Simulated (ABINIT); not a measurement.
**Geometry relaxation of AgAu (part 1 of 4)**

AgAu (P-6m2, 2 atoms in the cell), computed with Kohn-Sham DFT of a periodic cell, LDA, JTH PAW LDA v2.0, no spin polarisation (ABINIT 10.8.3).

The structure derives from a Materials Project entry.

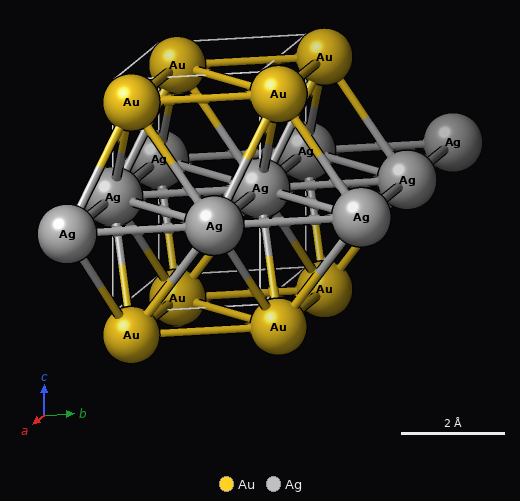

The starting structure (ball-and-stick view of the cell of the calculation, repeated 2 × 2 × 1, seen slightly off an axis). An atom can appear more than once, as a periodic image. Near neighbours in the periodic cell (some may lie outside the picture): Au has 6 Ag at 2.90 Å and 6 Au at 2.94 Å; Ag has 6 Ag at 2.94 Å and 6 Au at 2.90 Å.

Summary:

| quantity | value |
| --- | --- |
| outcome | converged |
| space group (tolerance 0.01 Å) | P-6m2 (187) |
| electrons treated | 22 |
| free energy | −1977.5027 eV |
| Fermi energy | 6.083 eV |
| gap on the k-point mesh | none (metallic) |
| pressure | 0.00 GPa |
| final volume | 32.67 Å³ |
| largest force (length of the vector) at the end | under 0.001 eV/Å |
| final cell | a = 2.848 Å, b = 2.848 Å, c = 4.651 Å, α = 90.00°, β = 90.00°, γ = 120.00° |
| hardware | 1 thread of Arm Neoverse V2, 24 GiB of memory available, shared host |
| wall time | 4.5 min |
| peak memory | 0.14 GiB |

Spin–orbit coupling is left out, which matters for Au.

The input:
```
# Pseudopotentials
pp_dirpath "./"
pseudos "Au.LDA_PW-JTH.xml, Ag.LDA_PW-JTH.xml"

# Structure
acell 3*1.0 Angstrom
rprim
     2.9351665953     0.0000000000     0.0000000000
    -1.4675832977     2.5419288359     0.0000000000
     0.0000000000     0.0000000000     4.6969050500
ntypat 2
znucl 79 47
natom 2
typat 1 2
xred
     0.6666666667     0.3333333333     0.0000000000
     0.0000000000     0.0000000000     0.5000000000
chkprim 0
chksymtnons 0
tolsym 1.0e-6

# Plane-wave basis
ecut 20.0
pawecutdg 40.0

# k points
kptopt 1
ngkpt 10 10 6
nshiftk 1
shiftk 0.0 0.0 0.0

# Exchange and correlation
ixc 7

# Bands and occupations
nband 15
occopt 3
tsmear 0.05 eV

# SCF cycle
nstep 100
tolvrs 1.0e-9

# Output
iomode 3
prtwf 0
prtden 0
prteig 0
prtebands 0
enunit 1

# Relaxation
ionmov 2
ntime 60
tolmxf 5.0e-5
optcell 2
dilatmx 1.08
ecutsm 0.5
```

Command:
```bash
abinit run.abi > log 2>&1
```

What the program printed:
```
.Version 10.8.3 of ABINIT
 Symmetries : space group P-6 m 2 (#187); Bravais hP (primitive hexag.)
================================================================================
 Values of the parameters that define the memory need of the present run
     intxc =       0    ionmov =       2      iscf =      17    lmnmax =      18
     lnmax =       6     mgfft =      40  mpssoang =       3    mqgrid =    3001
     natom =       2  nloc_mem =       2    nspden =       1   nspinor =       1
    nsppol =       1      nsym =      12    n1xccc =       1    ntypat =       2
    occopt =       3   xclevel =       1
       mpw =        1296          nfft =       29160          nkpt =          56
 PAW method is used; the additional fine FFT grid is defined by:
   mgfftf=        60    nfftf =     77760
================================================================================
================================================================================

--------------------------------------------------------------------------------
------------- Echo of variables that govern the present computation ------------
--------------------------------------------------------------------------------
 -outvars: echo values of preprocessed input variables --------
            acell      1.8897261259E+00  1.8897261259E+00  1.8897261259E+00 Bohr
              amu      1.96966540E+02  1.07868200E+02
          chkprim           0
      chksymtnons           0
          dilatmx      1.08000000E+00
             ecut      2.00000000E+01 Hartree
           ecutsm      5.00000000E-01 Hartree
           enunit           1
           ionmov           2
                       outvar_i_n : Printing only first  50 k-points.
              ixc           7
                       outvar_i_n : Printing only first  50 k-points.
         kptrlatt       10    0    0      0   10    0      0    0    6
          kptrlen      5.32551851E+01
            natom           2
            nband          15
            ngfft          27      27      40
          ngfftdg          36      36      60
             nkpt          56
            nstep         100
             nsym          12
            ntime          60
           ntypat           2
                       prtocc : prtvol=0, do not print more k-points.
           occopt           3
          optcell           2
        pawecutdg      4.00000000E+01 Hartree
           prtden           0
        prtebands           0
           prteig           0
            prtwf           0
            rprim      2.9351665953E+00  0.0000000000E+00  0.0000000000E+00
                      -1.4675832977E+00  2.5419288359E+00  0.0000000000E+00
                       0.0000000000E+00  0.0000000000E+00  4.6969050500E+00
          spgroup         187
           tolsym      1.00000000E-06
           tolvrs      1.00000000E-09
           tsmear      1.83746611E-03 Hartree
            typat      1  2
           useylm           1
                       outvars : Printing only first  50 k-points.
           xangst      1.4675832978E+00  8.4730961188E-01  0.0000000000E+00
                       1.4675834191E-10 -8.4730968207E-11  2.3484525250E+00
            xcart      2.7733304998E+00  1.6011831103E+00  0.0000000000E+00
                       2.7733307290E-10 -1.6011832429E-10  4.4379320919E+00
             xred      6.6666666670E-01  3.3333333330E-01  0.0000000000E+00
                       3.3333336091E-11 -3.3333336091E-11  5.0000000000E-01
            znucl       79.00000   47.00000

================================================================================

 chkinp: Checking input parameters for consistency.

================================================================================
== DATASET  1 ==================================================================

--- !DatasetInfo
iteration_state: {dtset: 1, }
dimensions: {natom: 2, nkpt: 56, mband: 15, nsppol: 1, nspinor: 1, nspden: 1, mpw: 1296, }
cutoff_energies: {ecut:  20.0, pawecutdg:  40.0, }
electrons: {nelect:   2.20000000E+01, charge:   0.00000000E+00, occopt:   3.00000000E+00, tsmear:   1.83746611E-03, }
meta: {optdriver: 0, ionmov: 2, optcell: 2, iscf: 17, paral_kgb: 0, }
...

 Exchange-correlation functional for the present dataset will be:
  LDA: Perdew-Wang 92 LSD fit to Ceperley-Alder data - ixc=7
  J.P.Perdew and Y.Wang, PRB 45, 13244 (1992)

 Real(R)+Recip(G) space primitive vectors, cartesian coordinates (Bohr,Bohr^-1):
 R(1)=  5.5466610  0.0000000  0.0000000  G(1)=  0.1802886  0.1040897  0.0000000
 R(2)= -2.7733305  4.8035493  0.0000000  G(2)=  0.0000000  0.2081794  0.0000000
 R(3)=  0.0000000  0.0000000  8.8758642  G(3)=  0.0000000  0.0000000  0.1126651
 Unit cell volume ucvol=  2.3648551E+02 bohr^3
 Angles (23,13,12)=  9.00000000E+01  9.00000000E+01  1.20000000E+02 degrees

 Coarse grid specifications (used for wave-functions):

 getcut: wavevector=  0.0000  0.0000  0.0000  ngfft=  27  27  40
         ecut(hartree)=     23.328   => boxcut(ratio)=   2.07274

 Fine grid specifications (used for densities):

 getcut: wavevector=  0.0000  0.0000  0.0000  ngfft=  36  36  60
         ecut(hartree)=     46.656   => boxcut(ratio)=   2.11082

--- Pseudopotential description ------------------------------------------------
- pspini: atom type   1  psp file is ./Au.LDA_PW-JTH.xml
 Pseudopotential format is: paw10
 basis_size (lnmax)=  6 (lmn_size= 18), orbitals=   0   0   1   1   2   2
 Spheres core radius: rc_sph= 2.50869560
 Shapefunction is SIN type: shapef(r)=[sin(pi*r/rshp)/(pi*r/rshp)]**2
 Radius for shape functions =  2.26305713
 Compensation charge density is not taken into account in XC energy/potential

- pspini: atom type   2  psp file is ./Ag.LDA_PW-JTH.xml
 Pseudopotential format is: paw10
 basis_size (lnmax)=  6 (lmn_size= 18), orbitals=   0   0   1   1   2   2
 Spheres core radius: rc_sph= 2.51516130
 Shapefunction is BESSEL type: shapef(r,l)=aa(1,l)*jl(q(1,l)*r)+aa(2,l)*jl(q(2,l)*r)
 Radius for shape functions =  2.20290272
 Compensation charge density is not taken into account in XC energy/potential

   1.62381381E+03                                ecore*ucvol(ha*bohr**3)
--------------------------------------------------------------------------------

================================================================================

=== [ionmov= 2] Broyden-Fletcher-Goldfarb-Shanno method (forces)
================================================================================

--- Iteration: ( 1/60) Internal Cycle: (1/1)
--------------------------------------------------------------------------------

---SELF-CONSISTENT-FIELD CONVERGENCE--------------------------------------------

--- !BeginCycle
iteration_state: {dtset: 1, itime: 1, icycle: 1, }
solver: {iscf: 17, nstep: 100, nline: 4, wfoptalg: 10, }
tolerances: {tolvrs: 1.00E-09, }
...

     iter   Etot(hartree)      deltaE(h)  residm     nres2
 ETOT  1  -72.536249144133    -7.254E+01 3.633E-01 1.869E+01
 ETOT  2  -72.740229808129    -2.040E-01 3.502E-02 1.845E+01
 ETOT  3  -72.666646890826     7.358E-02 9.603E-03 4.317E+00
 ETOT  4  -72.665607987483     1.039E-03 4.670E-03 7.379E-02
 ETOT  5  -72.669855087139    -4.247E-03 3.372E-03 5.681E-01
 ETOT  6  -72.668907708648     9.474E-04 7.643E-04 9.319E-02
 ETOT  7  -72.669004852819    -9.714E-05 5.417E-04 4.351E-03
 ETOT  8  -72.669087335827    -8.248E-05 2.104E-04 4.952E-02
 ETOT  9  -72.669082524053     4.812E-06 4.652E-04 1.825E-02
 ETOT 10  -72.669060762464     2.176E-05 3.343E-04 5.861E-03
 ETOT 11  -72.669054084637     6.678E-06 6.341E-04 1.738E-04
 ETOT 12  -72.669059373201    -5.289E-06 3.234E-04 3.074E-04
 ETOT 13  -72.669058943259     4.299E-07 6.276E-04 2.295E-06
 ETOT 14  -72.669059734761    -7.915E-07 2.148E-04 3.326E-04
 ETOT 15  -72.669060225801    -4.910E-07 4.457E-04 6.455E-04
 ETOT 16  -72.669059802187     4.236E-07 1.303E-04 4.527E-04
 ETOT 17  -72.669059544767     2.574E-07 2.569E-04 3.187E-04
 ETOT 18  -72.669059448016     9.675E-08 7.596E-05 2.404E-04
 ETOT 19  -72.669059950024    -5.020E-07 1.343E-04 4.614E-04
 ETOT 20  -72.669059965209    -1.518E-08 8.451E-05 4.318E-04
 ETOT 21  -72.669059088268     8.769E-07 1.093E-04 5.589E-05
 ETOT 22  -72.669058979344     1.089E-07 7.910E-05 4.124E-06
 ETOT 23  -72.669059029419    -5.008E-08 1.027E-04 2.923E-06
 ETOT 24  -72.669059141208    -1.118E-07 6.949E-05 4.848E-05
 ETOT 25  -72.669059051111     9.010E-08 8.618E-05 1.611E-05
 ETOT 26  -72.669059024535     2.658E-08 5.615E-05 2.202E-06
 ETOT 27  -72.669059022476     2.059E-09 6.873E-05 1.733E-07
 ETOT 28  -72.669059024037    -1.561E-09 4.268E-05 2.813E-07
 ETOT 29  -72.669059025492    -1.455E-09 5.178E-05 1.114E-06
 ETOT 30  -72.669059030157    -4.665E-09 3.106E-05 3.488E-06
 ETOT 31  -72.669059025153     5.004E-09 3.766E-05 5.026E-07
 ETOT 32  -72.669059024236     9.173E-10 2.194E-05 1.724E-07
 ETOT 33  -72.669059025662    -1.426E-09 2.639E-05 7.114E-07
 ETOT 34  -72.669059024083     1.579E-09 1.516E-05 9.191E-08
 ETOT 35  -72.669059024152    -6.925E-11 1.819E-05 1.105E-07
 ETOT 36  -72.669059024165    -1.305E-11 1.087E-05 1.010E-07
 ETOT 37  -72.669059024150     1.458E-11 1.236E-05 9.495E-08
 ETOT 38  -72.669059023946     2.044E-10 8.453E-06 2.566E-09
 ETOT 39  -72.669059024033    -8.735E-11 8.783E-06 3.303E-08
 ETOT 40  -72.669059024076    -4.317E-11 8.062E-06 5.602E-08
 ETOT 41  -72.669059024104    -2.775E-11 7.160E-06 6.717E-08
 ETOT 42  -72.669059024077     2.747E-11 7.694E-06 5.630E-08
 ETOT 43  -72.669059023961     1.157E-10 5.804E-06 3.195E-09
 ETOT 44  -72.669059024059    -9.854E-11 7.320E-06 4.622E-08
 ETOT 45  -72.669059024007     5.238E-11 4.679E-06 2.505E-08
 ETOT 46  -72.669059024004     2.800E-12 6.950E-06 2.064E-08
 ETOT 47  -72.669059023968     3.632E-11 3.757E-06 1.021E-09
 ETOT 48  -72.669059024019    -5.082E-11 6.585E-06 2.254E-08
 ETOT 49  -72.669059023983     3.567E-11 3.008E-06 8.211E-09
 ETOT 50  -72.669059023973     9.663E-12 6.222E-06 2.806E-09
 ETOT 51  -72.669059023976    -2.672E-12 2.702E-06 2.701E-09
 ETOT 52  -72.669059023973     2.700E-12 5.869E-06 1.251E-09
 ETOT 53  -72.669059023971     2.473E-12 2.549E-06 1.405E-11

 At SCF step   53       nres2   =  1.41E-11 < tolvrs=  1.00E-09 =>converged.

 Cartesian components of stress tensor (hartree/bohr^3)
  sigma(1 1)=  3.32770468E-04  sigma(3 2)=  0.00000000E+00
  sigma(2 2)=  3.32770467E-04  sigma(3 1)=  0.00000000E+00
  sigma(3 3)=  2.73111572E-04  sigma(2 1)=  5.77672420E-13

--- !ResultsGS
iteration_state: {dtset: 1, itime: 1, icycle: 1, }
comment   : Summary of ground state results
lattice_vectors:
- [  5.5466610,   0.0000000,   0.0000000, ]
- [ -2.7733305,   4.8035493,   0.0000000, ]
- [  0.0000000,   0.0000000,   8.8758642, ]
lattice_lengths: [   5.54666,    5.54666,    8.87586, ]
lattice_angles: [ 90.000,  90.000, 120.000, ] # degrees, (23, 13, 12)
lattice_volume:   2.3648551E+02
convergence: {deltae:  2.473E-12, res2:  1.405E-11, residm:  2.549E-06, diffor: null, }
etotal    :  -7.26690590E+01
entropy   :   0.00000000E+00
fermie    :   1.90729325E-01
cartesian_stress_tensor: # hartree/bohr^3
- [  3.32770468E-04,   5.77672420E-13,   0.00000000E+00, ]
- [  5.77672420E-13,   3.32770467E-04,   0.00000000E+00, ]
- [  0.00000000E+00,   0.00000000E+00,   2.73111572E-04, ]
pressure_GPa:  -9.2054E+00
xred      :
- [  6.6667E-01,   3.3333E-01,   0.0000E+00, Au]
- [  3.3333E-11,  -3.3333E-11,   5.0000E-01, Ag]
cartesian_forces: # hartree/bohr
- [ -4.24771691E-29,   2.48745508E-28,  -0.00000000E+00, ]
- [  4.24771691E-29,  -2.48745508E-28,  -0.00000000E+00, ]
force_length_stats: {min:   2.52346265E-28, max:   2.52346265E-28, mean:   2.52346265E-28, }
...

 Integrated electronic density in atomic spheres:
 ------------------------------------------------
 Atom  Sphere_radius  Integrated_density
    1        2.50870          9.45346137
    2        2.51516          9.78723740

---OUTPUT-----------------------------------------------------------------------

 Cartesian coordinates (xcart) [bohr]
  2.77333049976094E+00  1.60118311030608E+00  0.00000000000000E+00
  2.77333072901299E-10 -1.60118324294868E-10  4.43793209194660E+00
 Reduced coordinates (xred)
  6.66666666700000E-01  3.33333333300000E-01  0.00000000000000E+00
  3.33333360913457E-11 -3.33333360913457E-11  5.00000000000000E-01
 Cartesian forces (fcart) [Ha/bohr]; max,rms= 2.48746E-28 1.45692E-28 (free atoms)
 -4.24771690693199E-29  2.48745507818664E-28 -0.00000000000000E+00
  4.24771690693199E-29 -2.48745507818664E-28 -0.00000000000000E+00
 Gradient of E wrt nuclear positions in reduced coordinates (gred)
  2.35606457026009E-28 -1.31266454628776E-27 -0.00000000000000E+00
 -2.35606457026009E-28  1.31266454628776E-27 -0.00000000000000E+00
 Scale of Primitive Cell (acell) [bohr]
  1.88972612590778E+00  1.88972612590778E+00  1.88972612590778E+00
 Real space primitive translations (rprimd) [bohr]
  5.54666099903020E+00  0.00000000000000E+00  0.00000000000000E+00
 -2.77333049960959E+00  4.80354933139859E+00  0.00000000000000E+00
  0.00000000000000E+00  0.00000000000000E+00  8.87586418389320E+00
 Unitary Cell Volume (ucvol) [Bohr^3]=  2.36485505155399E+02
 Angles (23,13,12)= [degrees]
  9.00000000000000E+01  9.00000000000000E+01  1.20000000000545E+02
 Lengths [Bohr]
  5.54666099903020E+00  5.54666099912772E+00  8.87586418389320E+00
 Stress tensor in cartesian coordinates (strten) [Ha/bohr^3]
  3.32770467801495E-04  5.77672420283099E-13  0.00000000000000E+00
  5.77672420283099E-13  3.32770467091615E-04  0.00000000000000E+00
  0.00000000000000E+00  0.00000000000000E+00  2.73111571781639E-04
 Total energy (etotal) [Ha]= -7.26690590239709E+01

--- Iteration: ( 2/60) Internal Cycle: (1/1)
--------------------------------------------------------------------------------

---SELF-CONSISTENT-FIELD CONVERGENCE--------------------------------------------

--- !BeginCycle
iteration_state: {dtset: 1, itime: 2, icycle: 1, }
solver: {iscf: 17, nstep: 100, nline: 4, wfoptalg: 10, }
tolerances: {tolvrs: 1.00E-09, }
...

     iter   Etot(hartree)      deltaE(h)  residm     nres2
 ETOT  1  -72.672008862005    -7.267E+01 3.541E+01 1.395E+00
 ETOT  2  -72.671547322414     4.615E-04 2.273E-03 3.274E-01
 ETOT  3  -72.670827370314     7.200E-04 3.254E-04 1.814E-02
 ETOT  4  -72.670784676885     4.269E-05 2.101E-05 1.330E-03
 ETOT  5  -72.670785878061    -1.201E-06 1.223E-05 1.415E-04
 ETOT  6  -72.670785819856     5.820E-08 9.753E-06 1.664E-05
 ETOT  7  -72.670785882657    -6.280E-08 8.589E-06 6.446E-06
 ETOT  8  -72.670785903269    -2.061E-08 8.985E-06 9.015E-07
 ETOT  9  -72.670785910007    -6.738E-09 8.602E-06 8.428E-07
 ETOT 10  -72.670785910932    -9.247E-10 9.453E-06 6.428E-08
 ETOT 11  -72.670785910991    -5.883E-11 8.941E-06 7.579E-09
 ETOT 12  -72.670785911000    -9.052E-12 9.795E-06 1.140E-09
 ETOT 13  -72.670785911000     1.705E-13 9.159E-06 1.421E-11

 At SCF step   13       nres2   =  1.42E-11 < tolvrs=  1.00E-09 =>converged.

 Cartesian components of stress tensor (hartree/bohr^3)
  sigma(1 1)=  2.23397882E-04  sigma(3 2)=  0.00000000E+00
  sigma(2 2)=  2.23397881E-04  sigma(3 1)=  0.00000000E+00
  sigma(3 3)=  1.58040632E-04  sigma(2 1)=  6.08775153E-13
```
